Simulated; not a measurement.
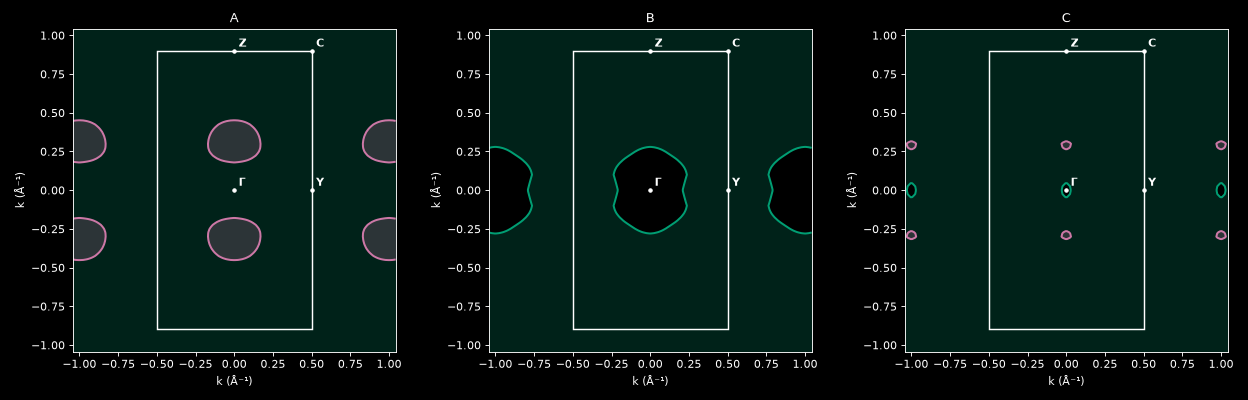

Constant-energy contours of a Te2W monolayer (space group of the slab cell P2_1/m) at the Fermi level, 0.25 eV below it and 0.25 eV above it, in shuffled order (rigid bands, one colour a band; states under the level are shaded).

All numbers here come from DFT PBE, spin-orbit coupling, plane waves, PAW; levels and slopes on a k mesh at the converged density. Non-magnetic. With an inversion centre and no moment every band is doubly degenerate; a pair is shown and named once. k mesh for the levels: 10×18×1. The geometry was not relaxed.

Which panel is which?

B lies 0.25 eV below, C is the Fermi surface and A lies 0.25 eV above: electron regions grow and hole regions shrink with energy.

Band pair 91/92 and band pair 93/94 end within 0.03 eV of the Fermi level, so pockets and density of states there aren't settled. The mesh is coarse (steps of 0.10 Å⁻¹). Necks and pockets thinner than about two mesh steps aren't resolved, so separate pockets may in truth be joined.

Timing: the run behind this (6 atoms in its input) took 5.1 min of wall time on 2 threads of AMD EPYC 9B45 (Zen 5), with a peak memory of 3.9 GiB. The host was shared, and the program was a development build.
